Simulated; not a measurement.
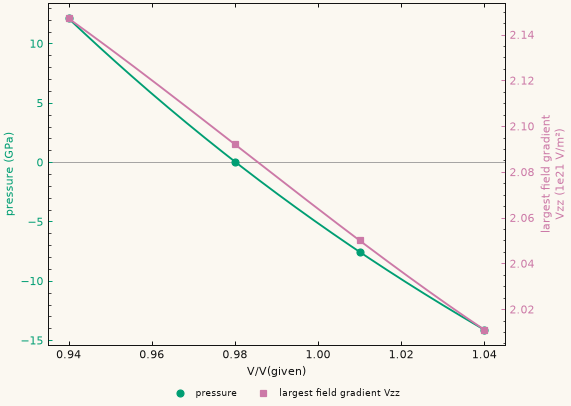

**Figure.** Pressure and largest field gradient Vzz against V/V(given) for TiB₂, space group P6/mmm (No. 191).

V(given) is 8.55 Å³/atom.

The pressure falls from 12.1 GPa at V/V(given) 0.94 to −14.1 GPa at 1.04, and changes sign near 0.98. The largest field gradient Vzz falls from 2.147 1e21 V/m² at V/V(given) 0.94 to 2.011 1e21 V/m² at 1.04.

How it was computed, with an electronic-structure code: periodic Kohn-Sham DFT of a crystal at fixed atoms, scaled to the stated factor times the given cell; pressure positive in compression. Level: PBEsol.

```tsv
setting	value
method	frozen-core PAW
relativity	scalar
k mesh	14×14×11
occupations	Fermi–Dirac
smearing width	0.03 eV
wave cutoff	420 eV
PAW set	soft_2
```

Cell as given: a = 3.029 Å, b = 3.029 Å, c = 3.228 Å, α = 90.00°, β = 90.00°, γ = 120.00°; 3 atoms.

Keep in mind: PAW files made with PBE; no gap: field gradients move with the k mesh; the atomic fractions, and in a volume scan the shape, are frozen while scaling, which makes layered, chain and framework solids too stiff.

Run times: 4 timed runs behind this (inputs of 3 atoms) took 2.9 to 3.6 s of wall time each, on one thread of Intel Xeon Platinum 8488C (Sapphire Rapids). Launch command: `dft run input.yaml --threads 1 --pin off --max-ram 4096MiB --backend cpu --events-out ev --progress --plain --runs-dir out`. The hosts were shared, and the program was a development build.
